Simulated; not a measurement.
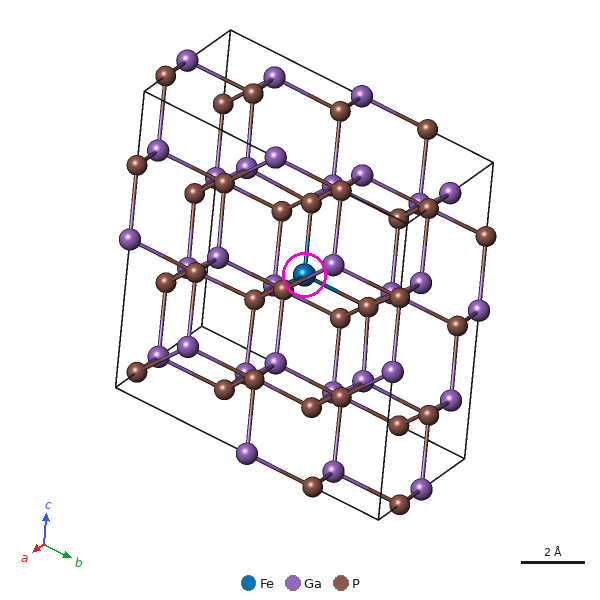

View slightly off an axis, drawn as a ball-and-stick model. The lines enclose the supercell; boundary atoms appear with their images. The host is GaP, in a cell of 32 sites, and the cell carries a charge of -1. A ring marks the defect's site.

### Which defect is modelled here, and what are its neighbours?

Iron on a gallium site (a substitutional impurity). It is bonded to four P in a tetrahedral arrangement at about 2.3 Å.

The calculation used DFT PBE, scalar-relativistic, plane waves, PAW, with 420 eV cutoff, Brillouin-zone sampling on a 2×2×2 mesh, Gaussian smearing of 0.01 eV, collinear spins.

### Does the calculation give a net moment?

Yes, a net moment of 4.0 μB per cell in this solution.

The atoms were relaxed in the host's cell with DFT PBE, scalar-relativistic, plane waves, PAW.

Run time: the PBE relaxation behind this (32 atoms in its input) took 87 s of wall time on 4 threads of Intel Xeon Platinum 8259CL (Skylake/Cascade Lake), with a peak memory of 2.5 GiB. The machine was shared, so the time is rough. The program was a development build.
